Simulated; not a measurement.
# WN$_{2}$: what the fields show

The calculation's input:

```
crystal:
  lattice:
    - [2.9253214475, 0.0, 0.0]
    - [-1.4626607237, 2.5334026878, 0.0]
    - [0.0, 0.0, 3.912596403]
  atoms:
    - { symbol: W, position: [0.6666666667, 0.3333333333, 0.5] }
    - { symbol: "N", position: [0.0, 0.0, 0.8182489054] }
    - { symbol: "N", position: [0.0, 0.0, 0.1817510946] }
basis:
  ecutwfc: 420
kpoints:
  mp_grid: { grid: [12, 12, 8] }
  band_path:
    path:
      - [[0.0, 0.0, 0.0], [0.5, 0.0, 0.0], [0.33333333, 0.33333333, 0.0], [0.0, 0.0, 0.0], [0.0, 0.0, 0.5], [0.5, 0.0, 0.5], [0.33333333, 0.33333333, 0.5], [0.0, 0.0, 0.5]]
      - [[0.5, 0.0, 0.5], [0.5, 0.0, 0.0]]
      - [[0.33333333, 0.33333333, 0.5], [0.33333333, 0.33333333, 0.0]]
    npoints: 14
hamiltonian:
  xc: pbe
scf:
  occupations: { method: gaussian, width: 0.02 }
  n_extra_bands: 7
output:
  forces: true
  stress: true
  eigenvalues: true
  populations: true
  dos: { projected: true, de: 0.02, nscf_kmesh: { grid: [18, 18, 12] } }
  bader: true
  write_density: true
  write_potential: true
  elf: true
  volumetric_format: npy
```

Launched as:

```sh
dft run input.yaml --threads 1 --pin off --max-ram 2560MiB --backend cpu --events-out ev --progress --plain --runs-dir out
```

Below, planes, directions and counts refer to the conventional cell (a = 2.93 Å, b = 2.93 Å, c = 3.91 Å, α = 90.00°, β = 90.00°, γ = 120.00°).

Space group P-6m2; a structure from a database of computed crystals, not necessarily the ambient phase.

These are results of DFT PBE, scalar-relativistic, plane waves, PAW, not measurements.

Core electrons are frozen (PAW), and the valence fields are smoothed inside the atomic spheres.

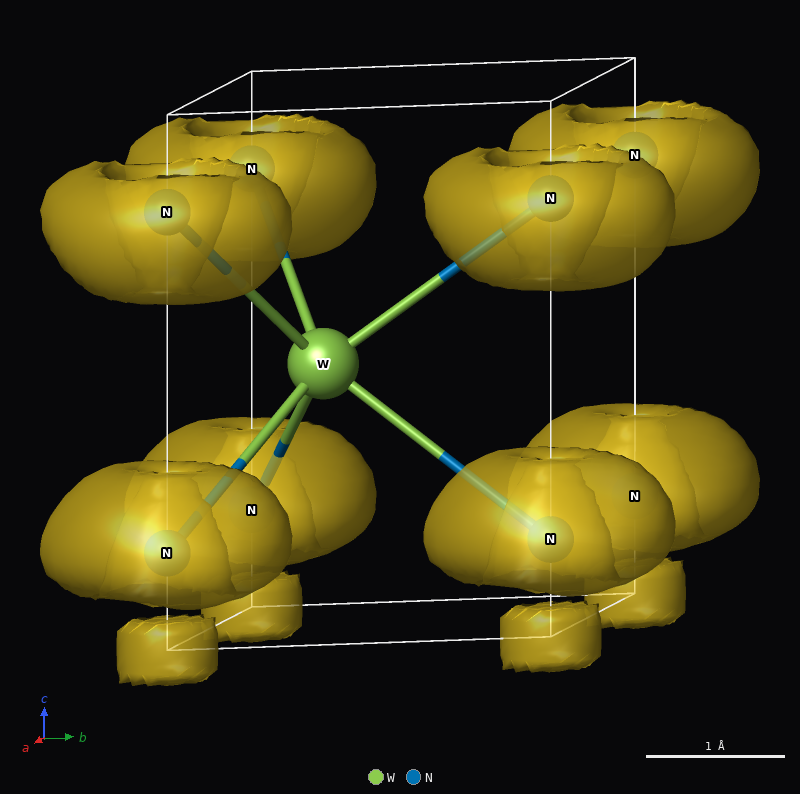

Figure 1. Isosurface of the electron localisation function at 0.7 (yellow), seen slightly off an axis. Only the valence region is drawn (cores and ρ < 0.01 e/Å³ removed). Sticks mark near contacts.

**What do the ELF domains correspond to?**

The ELF exceeds this value in one region between bonded N–N atoms (shared pairs) and two regions wrapped around N (the valence shell of each), counted in one cell of 3 atoms. Any copies at cell faces, edges or corners count once. Profiles from the grid: N–N (1.42 Å): the ELF peaks at about 0.85 between the atoms: a shared electron pair. W–N (2.10 Å): the ELF peaks at about 0.85 in the valence shell of N, 0.7 Å from its nucleus, and is about 0.25 at the midpoint.

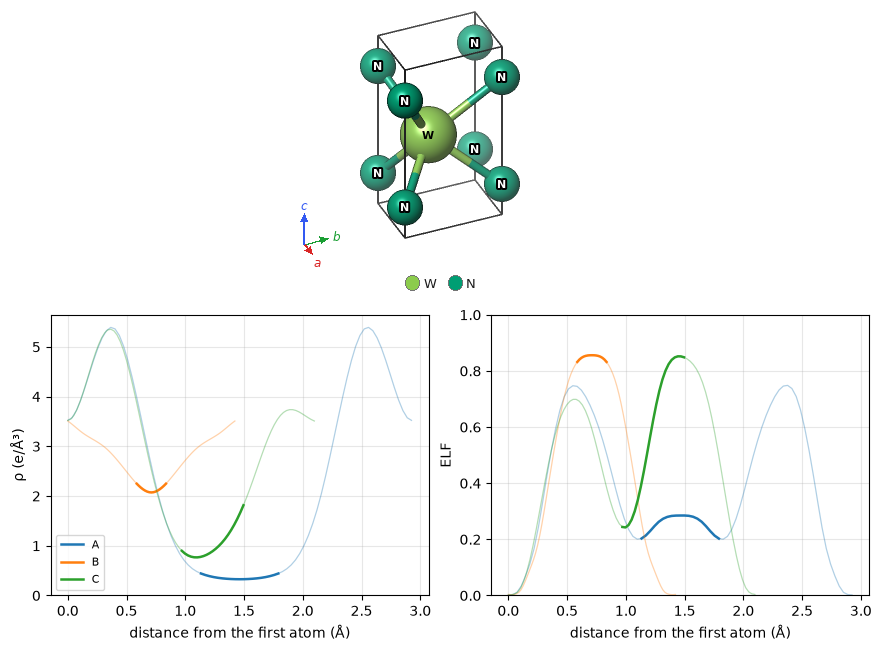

Figure 2. Valence charge density (pseudo) and electron localisation function along straight lines between neighbouring atoms. Thin, pale parts lie inside the atomic spheres. The structure is drawn too.

**Which curve belongs to which contact (N–N, W–N and W–W)? The first atom named is at distance zero.**

Curve A: W–W (2.93 Å): ρ is about 0.33 e/Å³ halfway; the ELF is about 0.30 at the midpoint: no shared electron pair shows on this line. Curve B: N–N (1.42 Å): the density is about 2.1 e/Å³ at the midpoint; the ELF peaks at about 0.85 between the atoms; a shared electron pair. Curve C: W–N (2.10 Å): ρ is about 0.78 e/Å³ halfway; the ELF peaks at about 0.85 in the valence shell of N, 0.7 Å from its nucleus, and is about 0.25 at the midpoint.

**Metal or insulator at this level of theory?**

It is gapped, with a Kohn–Sham gap of 1.1 eV on the k-point mesh (the band edges may lie off the mesh, which would make the gap smaller).

**What Bader charges does the calculation give?**

Electrons move from W towards N. Bader charges: W +1.82 and N −0.91 e.

Cost: a run of the PBE single point behind this (3 atoms in its input) took 86 s on one thread of Intel Xeon at 2.5 GHz (Skylake/Cascade Lake), with a peak memory of 0.38 GiB. The host was shared, so the time is rough. The program was a development build.
